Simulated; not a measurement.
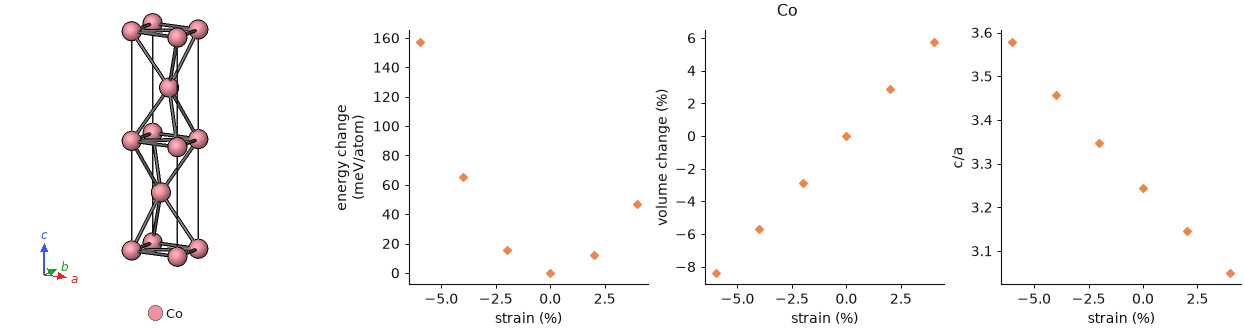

Method: energy, stress and cell of a relaxed crystal along a series of strains, atoms and what the cell freedom names relaxed within the symmetry; plane waves with PAW datasets, Γ-centred k mesh; energies extrapolated to zero smearing. Level: PBEsol, collinear spin. The state reached is ferromagnetic.

```json
{"setting": "wave cutoff", "value": "420 eV"}
{"setting": "k mesh", "value": "24×24×8"}
{"setting": "occupations", "value": "Gaussian"}
{"setting": "smearing width", "value": "0.1 eV"}
{"setting": "strain kind", "value": "biaxial in the ab plane"}
{"setting": "cell freedom", "value": "length and tilt of c free"}
```

Cell as given: a = 2.455 Å, b = 2.455 Å, c = 7.965 Å, α = 90.00°, β = 90.00°, γ = 120.00°; 4 atoms.

Figure. Energy change, volume change and c/a against strain for Co, space group P6_3/mmc (No. 194). The cell is drawn beside the plot.

The energy rises on both sides of the starting structure, which is therefore a minimum along this path. The energy change is 157 meV/atom at strain −6 % and 47 meV/atom at 4 %; the lowest computed point is at strain 0 % (0 meV/atom), and no other minimum shows. The volume change rises from −8.38 % at strain −6 % to 5.75 % at 4 %. The c/a falls from 3.5783 at strain −6 % to 3.0497 at 4 %. The solid is metallic at every point.

Caveats: given cell holds a small stress on this mesh.

Wall-clock times with 4 atoms in the input: PBEsol single point, 1.9 min on one thread of Arm Neoverse V1; PBEsol cell relaxation (5 runs), 2.4 to 2.7 min each on one thread of Intel Xeon 6975P-C (Granite Rapids). Launch command: `dft run input.yaml --threads 1 --pin off --max-ram 2560MiB --backend cpu --events-out ev --progress --plain --runs-dir out`. Each time covers all that its run computed. The hosts were shared, so the times are rough. The program was a development build.
